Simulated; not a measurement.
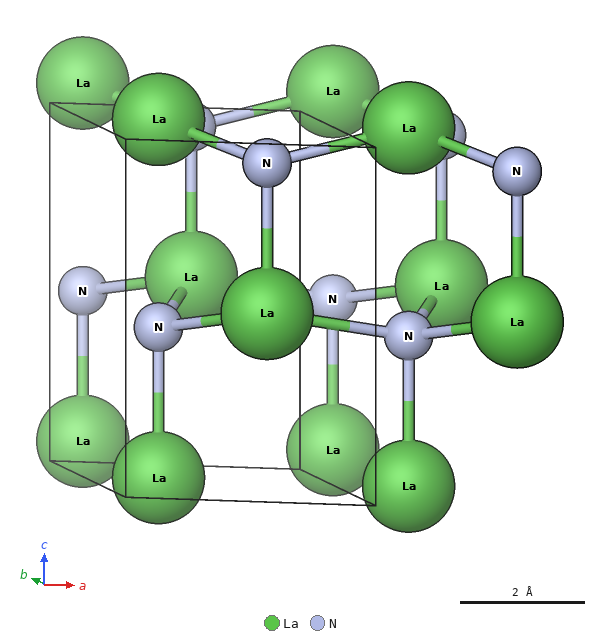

The starting point is solid LaN (built on the database structure type) at its r2SCAN-relaxed geometry. The picture is a ball-and-stick view of the cell of the calculation, repeated 2 × 2 × 1 with one cell outlined, seen slightly off an axis.

These are results of an electronic-structure code, DFT, r2SCAN, plane waves, PAW, not measurements. (plane-wave cutoff 500 eV; k-point mesh 12 × 12 × 4; occupations fixed; no spin polarisation)

Change: The cell is strained by +0.7 % along c and −0.3 % across it (volume 0.0 %). The atoms and the free axis were relaxed with r2SCAN under that strain, and this is a single point on that geometry.

Input file:
```yaml
crystal:
  lattice:
    - [4.1407211359, 0.0, 0.0]
    - [-2.070360568, 3.5859696937, 0.0]
    - [0.0, 0.0, 5.9057564357]
  atoms:
    - { symbol: La, position: [0.3333333333, 0.6666666667, 0.9965008548] }
    - { symbol: La, position: [0.6666666667, 0.3333333333, 0.4965008548] }
    - { symbol: "N", position: [0.3333333333, 0.6666666667, 0.4134991452] }
    - { symbol: "N", position: [0.6666666667, 0.3333333333, 0.9134991452] }
kpoints:
  mp_grid: { grid: [12, 12, 4] }
  band_path:
    path:
      - [0.0, 0.0, 0.0]
      - [0.5, 0.0, 0.0]
      - [0.3333333333, 0.3333333333, 0.0]
      - [0.0, 0.0, 0.5]
      - [0.5, 0.0, 0.5]
      - [0.3333333333, 0.3333333333, 0.5]
    npoints: 1
hamiltonian:
  xc: r2scan
scf:
  occupations: { method: fixed }
  n_extra_bands: 5
output:
  forces: true
  stress: true
  eigenvalues: true
```

Run as
```bash
dft run input.yaml --threads 4 --pin off --max-ram 4608MiB --backend cpu --events-out ev --progress --plain --runs-dir out
```

What is the effect?

Answer. The energy changes by less than 1 meV per atom. Pressure: 0.0 GPa before, 0.2 GPa after. The principal stresses (compression positive) are 0.0 GPa along c and 0.2 GPa across it. The forces stay under 0.01 eV/Å. The space group stays P6_3mc (No. 186).

Time and hardware: of two timed runs behind this (r2SCAN single point; inputs of 4 atoms), the shorter needed 6.2 s of wall time and the longer 8.1 s, on 4 threads of Intel Xeon Platinum 8488C (Sapphire Rapids). The hosts were shared, so the times are rough. The program was a development build.
